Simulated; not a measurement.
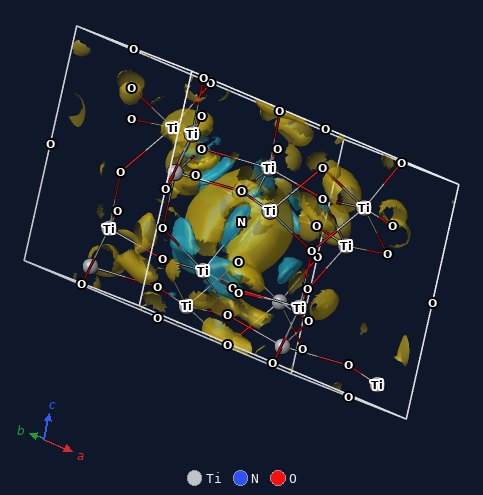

Figure 1: N on an oxygen site in TiO2 (48-site supercell, charge −1 at the neutral defect's positions). Change of density from the neutral defect, for each electron added, positive where density is gained: yellow surfaces at +0.005 and cyan ones at −0.005 1/Å³, in the supercell (defect at the centre) seen slightly off an axis (the regions close to the nuclei are left out). Cores are masked to 1.0 Å (Ti), 0.6 Å (N) and 0.6 Å (O).

Host space group Pbcn; k mesh 2×2×2, Gaussian smearing of 0.05 eV; spin-polarised; the charge is compensated by a uniform background, with no correction for the cell's size. Periodic copies of the defect are only 8.7 Å apart, so its states may overlap. The defect started at one place with small seeded moments; other sites and spin states weren't tried.

All numbers below come from an electronic-structure code, DFT PBE, scalar-relativistic, plane waves, PAW.

In a PAW calculation such maps are meaningful between the atoms, not at the nuclei.

> Does the defect hold the charge?

The map is the change of the whole density, so it holds the host's screening as well as the carrier: about 25 % of it stands above the even share that like atoms far from the site hold, and about 25 % lies on the four atoms within 2.1 Å of the site, out of 48. The largest shares are on the N atom at the site (20 %).
- Shares are sums over atomic cells sized by the Bader volumes.
- The moment goes from 1.0 to 0.0 μB.
- The moment changes by about one μB, so the electron added is of one spin; this alone doesn't say whether it belongs to the defect or to a host band.

Run times: 4 timed runs behind this (inputs of 48 atoms) took 8.1 s to 4.7 min of wall time each, on 4 threads of Intel Xeon Platinum 8259CL (Skylake/Cascade Lake). Launch command: `dft run input.yaml --threads 4 --pin off --max-ram 10240MiB --backend cpu --events-out ev --progress --plain --runs-dir out`. The machines were shared with other jobs. The program was a development build.
